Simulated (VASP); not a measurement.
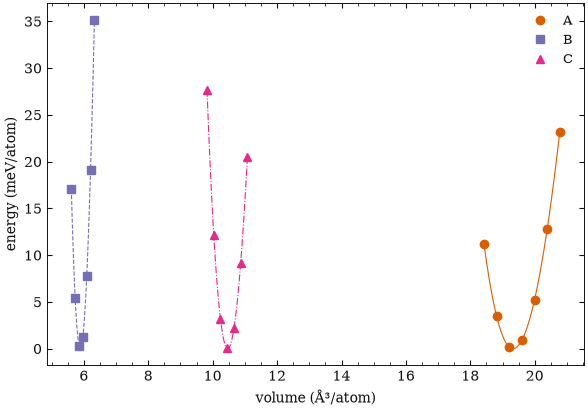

The picture above shows the energy against volume, with one curve for each compound, for AlN, BN and ZnS (all in space group P6_3mc (No. 186)). The labels are replaced by letters.

Calculation (VASP 6.6.1): plane-wave DFT, no spin polarisation; energies at scaled volumes of the given cell, shape and fractions fixed, counted from the fit's minimum, third-order Birch-Murnaghan fit. Level: PBEsol.

- occupations: Fermi–Dirac
- smearing width: 0.05 eV
- potentials: VASP PAW PBE potentials, recommended
- wave cutoff: 520 eV

### Which letter stands for which compound?

A: ZnS; B: BN; C: AlN.

Limits of the calculation: shape and atomic fractions are frozen while scaling, which makes layered, chain and framework solids too stiff.

Timing: 21 timed runs behind this (inputs of 4 atoms) took 9.8 s to 4.3 min of wall time each (median 12 s), on one MPI rank of AMD EPYC 9R45 (Zen 5) or Intel Xeon 6975P-C (Granite Rapids). The hosts were shared, so the times are rough.
